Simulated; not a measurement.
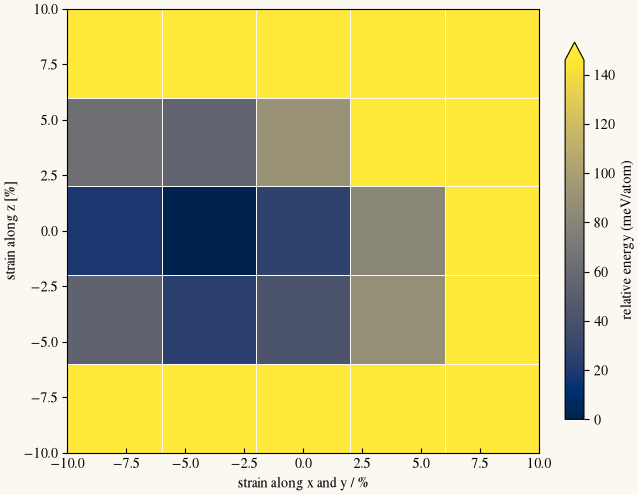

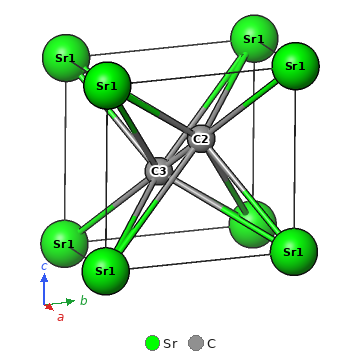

Energy landscape of SrC₂ (R-3m, No. 166; 3 atoms in the cell). 
- The cell is strained homogeneously, by one strain along x and y and another along z, with fractional coordinates fixed (x along [1 0 0], z along [0 0 1] of the conventional cell).
- First axis: strain along x and y. Second axis: strain along z.
- The grid has 5 × 5 points.
- Points are written as (first, second).
- Energies are in meV/atom, from the lowest grid point.
- The reference cell is the one listed in the database, not relaxed at this level.
- Computed with DFT LDA, scalar-relativistic, plane waves, PAW. Settings: cutoff 420 eV, k-mesh 9×9×9, gaussian smearing 0.05 eV, no spin polarisation.

Drawn: one coloured cell a grid point, one colour for all values above the top of the scale. The second picture is the structure at the lowest point

Q: Summarise what can be read from the map.

A: The lowest grid point is at (−4 %, 0 %). It is the only kind of minimum in the scanned range. The highest grid point, (8 %, 8 %), lies 370 meV/atom above the lowest. The gap on the k-mesh is 1.4 eV at the lowest point and runs from 0.9 to 2.0 eV over the map.
